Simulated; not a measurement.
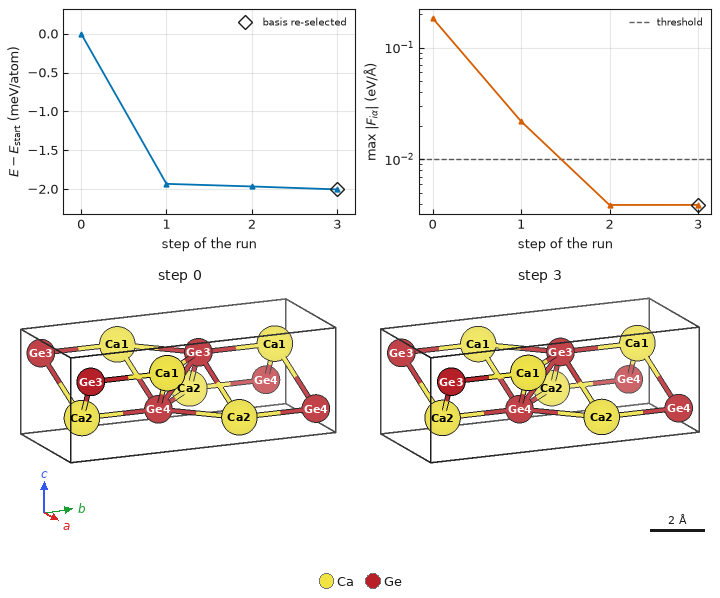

First and last geometry of a relaxation of crystalline CaGe (set up in Cmcm), with the history of the run. A ball-and-stick model of the conventional cell (2 times the calculation's cell), seen slightly off an axis. Lengths and directions refer to the drawn axes.

These are results of an electronic-structure code, DFT PBE, scalar-relativistic, plane waves, PAW, not measurements.

Input
```yaml
crystal:
  lattice:
    - [2.2794013, -5.38723898, 0.0]
    - [2.2794013, 5.38723898, 0.0]
    - [0.0, 0.0, 4.02399349]
  atoms:
    - { symbol: Ca, position: [0.63613164, 0.36386836, 0.75] }
    - { symbol: Ca, position: [0.36386836, 0.63613164, 0.25] }
    - { symbol: Ge, position: [0.92457438, 0.0754256, 0.75] }
    - { symbol: Ge, position: [0.0754256, 0.92457438, 0.25] }
basis:
  ecutwfc: 420
kpoints:
  mp_grid: { grid: [12, 12, 12] }
hamiltonian:
  xc: pbe
scf:
  occupations: { method: gaussian, width: 0.1 }
output:
  forces: true
  stress: true
  eigenvalues: true
relax:
  adjacent_minimum: "off"
  f_tol: 0.01
  max_steps: 80
  cell: { stress_tol: 0.05 }
```

Run as
```bash
dft run input.yaml --threads 1 --pin off --max-ram 2048MiB --backend cpu --events-out ev --progress --plain --runs-dir out
```

> What do the curves and the structures tell?

It converged. The largest moves relative to the cell, 0.010 Å, are those of Ca1, Ca2, Ge3 and Ge4. Ge4 goes along −b. By element the largest moves are Ge 0.010 Å, Ca 0.009 Å. Cell: a 4.559 → 4.563 Å (+0.1 %), b 10.774 → 10.905 Å (+1.2 %), c 4.024 → 4.033 Å (+0.2 %). Volume +1.5 %. Near-neighbour distances that change, for instance: Ca1–Ge3 3.224 → 3.258 Å, Ge3–Ge4 2.586 → 2.614 Å, Ca1–Ge3 (another image) 3.108 → 3.127 Å, Ca1–Ge4 3.110 → 3.116 Å. The space group stays Cmcm (No. 63). Over 2 accepted moves (3 points after the start) the energy falls by 2.0 meV per atom. The largest force component goes from 0.18 to 0.0039 eV/Å. The pressure goes from 0.81 to −0.03 GPa. At 1 point the geometry stayed and the basis and grid were re-selected for the new cell (energy shift of less than 0.05 meV per atom at most each time). The run took 2 min on 1 thread of Intel(R) Xeon(R) Platinum 8488C (Sapphire Rapids) (shared host), peak memory 0.91 GiB.

| step | E − E(0), meV/atom | largest force component, eV/Å | pressure, GPa | volume, Å³/atom | note |
| --- | --- | --- | --- | --- | --- |
| 0 | 0.00 | 0.1835 | 0.81 | 24.707 |  |
| 1 | -1.93 | 0.0219 | 0.06 | 25.026 |  |
| 2 | -1.97 | 0.0039 | -0.03 | 25.086 |  |
| 3 | -2.01 | 0.0039 | -0.03 | 25.086 | same geometry, new basis |
